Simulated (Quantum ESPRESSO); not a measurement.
**BN: relaxation of cell and atoms**

BN (2 atoms in the cell), computed with Kohn-Sham DFT of a periodic cell, LDA, GBRV 1.5 LDA, spin-polarised (Quantum ESPRESSO 7.5).

The structure derives from a Materials Project entry. The geometry was changed: volume scaled by 1.04.

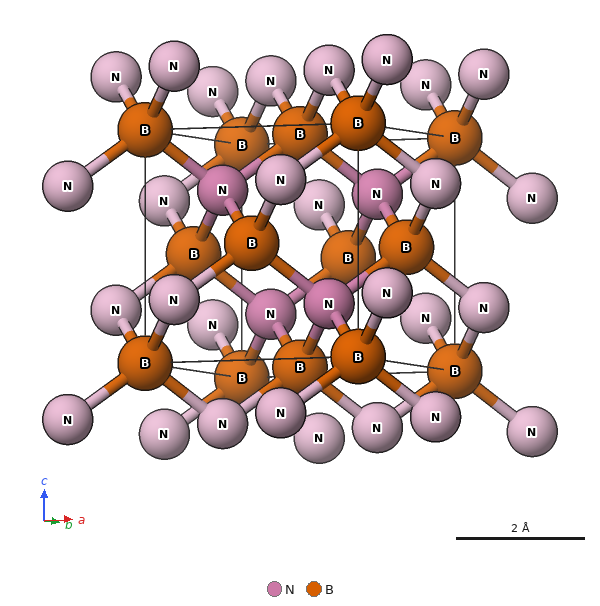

Fig. 1: The structure (ball-and-stick view of the cell 4 times as large as that of the calculation, set on its symmetry axes, seen at an oblique angle; neighbours outside the cell are drawn fainter). An atom can appear more than once, as a periodic image. Near neighbours in the periodic cell (some may lie outside the picture): N has 4 B at 1.59 Å; B has 4 N at 1.59 Å.

Summary

| quantity | value |
| --- | --- |
| outcome | converged |
| space group (tolerance 0.01 Å) | F-43m (216) |
| electrons treated | 8 |
| free energy | −363.8644 eV |
| net moment of the cell (fixed by the input) | 0.00 μB |
| integrated absolute moment | 0.00 μB |
| pressure | −0.06 GPa |
| final volume | 11.52 Å³ |
| largest force (length of the vector) at the end | under 0.001 eV/Å |
| final cell | a = 2.535 Å, b = 2.535 Å, c = 2.535 Å, α = 60.00°, β = 60.00°, γ = 60.00° |
| hardware | 1 thread of AMD EPYC (Zen 3), 24 GiB of memory available, shared host |
| wall time | 49 s |
| peak memory | 0.08 GiB |

Notes

Settings chosen away from the usual ones: mixing_mode set to local-TF.

The input
```python
import numpy as np
from ase.calculators.espresso import Espresso, EspressoProfile
from ase import Atoms

atoms = Atoms(['N', 'B'],
              cell=[[0.0, 1.8368590123, 1.8368590123], [1.8368590123, 0.0, 1.8368590123], [1.8368590123, 1.8368590123, 0.0]],
              scaled_positions=[[0.25, 0.25, 0.25], [0.0, 0.0, 0.0]],
              pbc=True)
atoms.set_initial_magnetic_moments([0.5, 0.0])

input_data = {
    'control': {'calculation': 'scf', 'prefix': 'pwscf', 'outdir': './tmp', 'tprnfor': True, 'tstress': True, 'disk_io': 'low'},
    'system': {'ecutwfc': 45.0, 'ecutrho': 360.0, 'nbnd': 12, 'occupations': 'smearing', 'smearing': 'fd', 'degauss': 0.00367493, 'nspin': 2, 'tot_magnetization': 0.0},
    'electrons': {'conv_thr': 4e-10, 'electron_maxstep': 120, 'mixing_beta': 0.3, 'mixing_mode': 'local-TF'},
}
pseudopotentials = {'N': 'n_lda_v1.2.uspp.F.UPF', 'B': 'b_lda_v1.4.uspp.F.UPF'}
profile = EspressoProfile(command='pw.x', pseudo_dir='pseudo')
dft = Espresso(profile=profile, input_data=input_data, pseudopotentials=pseudopotentials, kpts=(13, 13, 13), koffset=(0, 0, 0))
atoms.calc = dft

from ase.optimize import BFGS
from ase.filters import FrechetCellFilter
done = BFGS(FrechetCellFilter(atoms), trajectory='opt.traj').run(fmax=0.02, steps=30)
print('converged', done)
print('cell (A)', np.round(atoms.cell.cellpar(), 5))
print(f'energy {atoms.get_potential_energy():.8f} eV')
print('forces (eV/A)')
print(np.round(atoms.get_forces(), 6))
print('stress (eV/A^3, Voigt)')
print(np.round(atoms.get_stress(), 8))
```

Launched with:
```bash
OMP_NUM_THREADS=1 python run.py
```

The program's output
```
Step          Energy          fmax
BFGS:    0     -363.790227        0.997196
BFGS:    1     -363.826746        0.720629
BFGS:    2     -363.864214        0.049034
BFGS:    3     -363.864406        0.002147
converged True
cell (A) [ 2.53484  2.53484  2.53484 60.      60.      60.     ]
energy -363.86440630 eV
forces (eV/A)
[[0. 0. 0.]
 [0. 0. 0.]]
stress (eV/A^3, Voigt)
[ 0.00037277  0.00037277  0.00037277 -0.          0.         -0.        ]
```

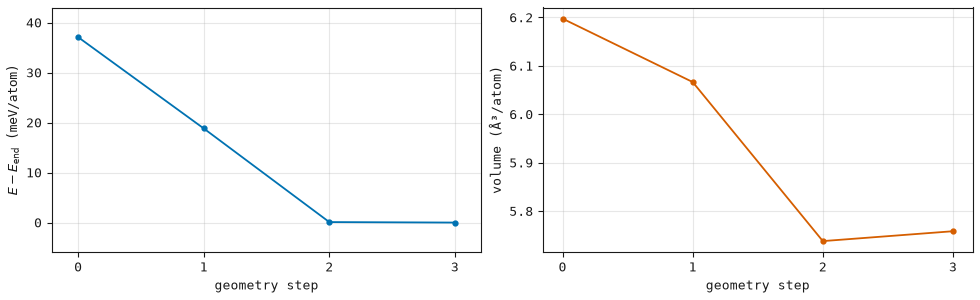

Fig. 2: Progress of the relaxation, step by step (steps are counted from 0).

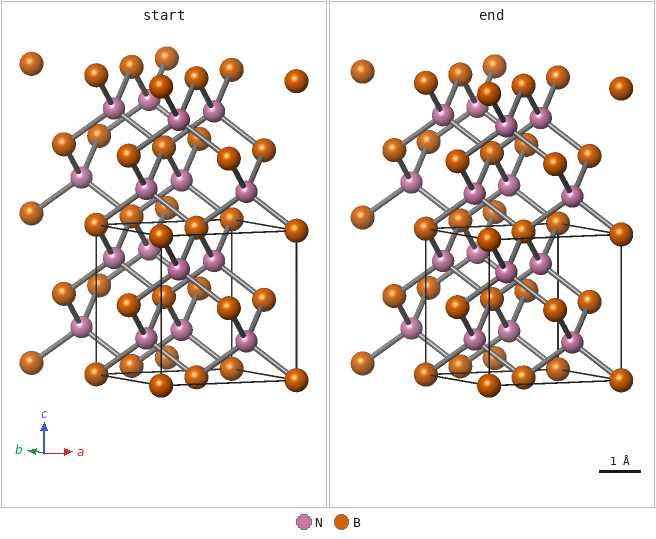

Fig. 3: Before (left) and after (right) the relaxation, at one scale (ball-and-stick view of the cell 4 times as large as that of the calculation, set on its symmetry axes, repeated 1 × 2 × 2, seen at an oblique angle). No atom moves by more than 0.005 Å relative to the cell. The drawn cell changes as follows: a = b = c 3.674 → 3.585 Å (−2.4 %); the volume changes by −7.1 %. Distances before and after: N1–B2 1.591 → 1.552 Å. The space group stays F-43m (No. 216). Over 3 geometry steps the energy falls by 37.1 meV per atom. All forces vanish by symmetry, so only the cell relaxes. (Atoms are counted from 1 in the order of the input.)
